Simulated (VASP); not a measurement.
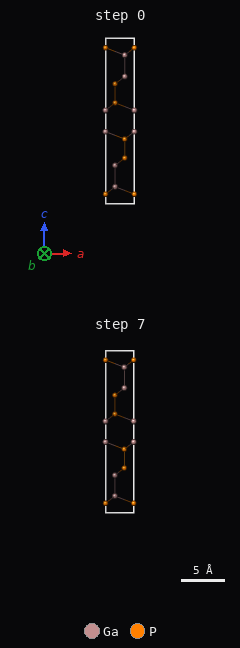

The structure of crystalline GaP (set up in R-3m) before (top) and after (bottom) a relaxation, at one scale.

Style: ball-and-stick. Shown: the conventional cell (3 times the calculation's cell), along the b axis. Lengths and directions refer to the drawn axes.

The run lets cell and atoms move.

Computed with Kohn-Sham DFT of a periodic cell, LDA, VASP PAW LDA potentials, recommended in VASP.

Input
```
SYSTEM = GaP
PREC = Accurate ; ENCUT = 600
EDIFF = 1E-7 ; ISMEAR = 0
SIGMA = 0.02 ; LREAL = .FALSE.
LASPH = .TRUE. ; NELM = 60
ALGO = Normal ; ISIF = 3
LWAVE = .FALSE. ; LCHARG = .FALSE.
GGA = CA ; IBRION = 2
NSW = 90 ; EDIFFG = -0.005
```

Run as
```bash
cat potpaw_LDA.64/Ga_d/POTCAR potpaw_LDA.64/P/POTCAR > POTCAR
mpirun -np 1 vasp_std > vasp.out
```

Question: Summarise the run.

Answer: After 7 geometry steps the energy has fallen by 87.9 meV per cell of the calculation. The largest force component goes from 0.088 to 0.004 eV/Å. The pressure goes from −4.74 to 0.00 GPa. The largest moves relative to the cell, 0.011 Å, are those of Ga and P atoms. By element the largest moves are P 0.011 Å, Ga 0.011 Å. The drawn cell changes as follows: a = b 3.886 → 3.796 Å (−2.3 %), c 19.292 → 18.904 Å (−2.0 %); the volume changes by −6.5 %. Among the contacts that change: Ga–Ga 2.494 → 2.422 Å, Ga–P 2.403 → 2.349 Å, P–P 2.214 → 2.191 Å. The space group stays R-3m (No. 166).

The LDA cell relaxation behind this (4 atoms in its input) took 26 min of wall time on one MPI rank of Intel Xeon Platinum 8375C (Ice Lake). The host was shared with other jobs, which can slow a run.
